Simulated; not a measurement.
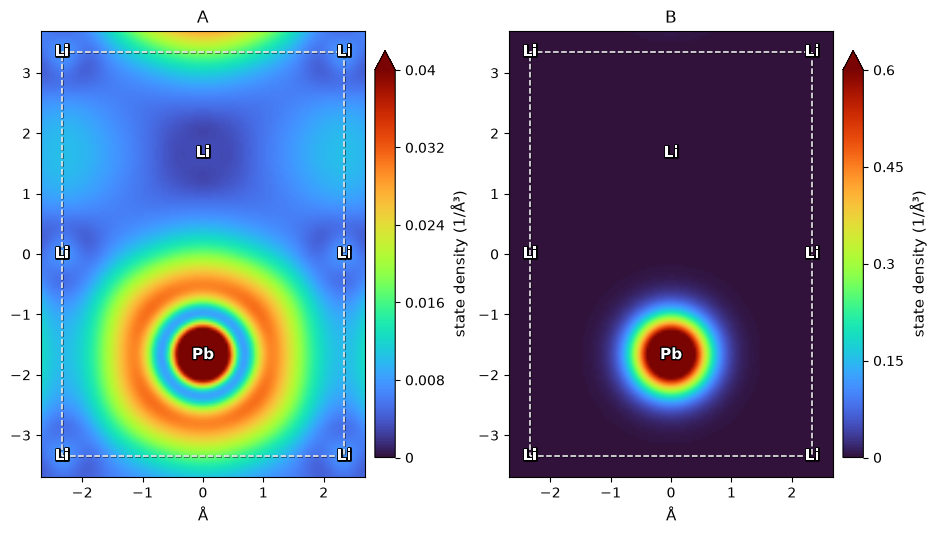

Li$_{3}$Pb: densities of the states in two energy windows, on the (010) plane of the conventional cell.

Space group I4/mmm. Spin-orbit coupling, left out here, splits and shifts the levels of such heavy elements, by tenths of an eV up to several eV. The cell comes from a database of computed structures, not from a measurement.

Computed with DFT r2SCAN, scalar-relativistic, plane waves, PAW.

In a PAW calculation such maps are meaningful between the atoms, not at the nuclei.

### The windows, about the Fermi level, are −16.80 to −16.68 eV and −0.25 to +0.25 eV. Which panel shows which?

Panel A: −0.25 to +0.25 eV, the states at the Fermi level, mainly Pb 6p (95 %).
Panel B: −16.80 to −16.68 eV, a separate group of bands (semicore or deep states), mainly Pb 5d (over 95 %).
The characters are Löwdin shares on a minimal set of atomic orbitals.

The run took 28 s on 1 thread of Arm Neoverse N1, with other jobs on the host, peak memory 0.61 GiB.
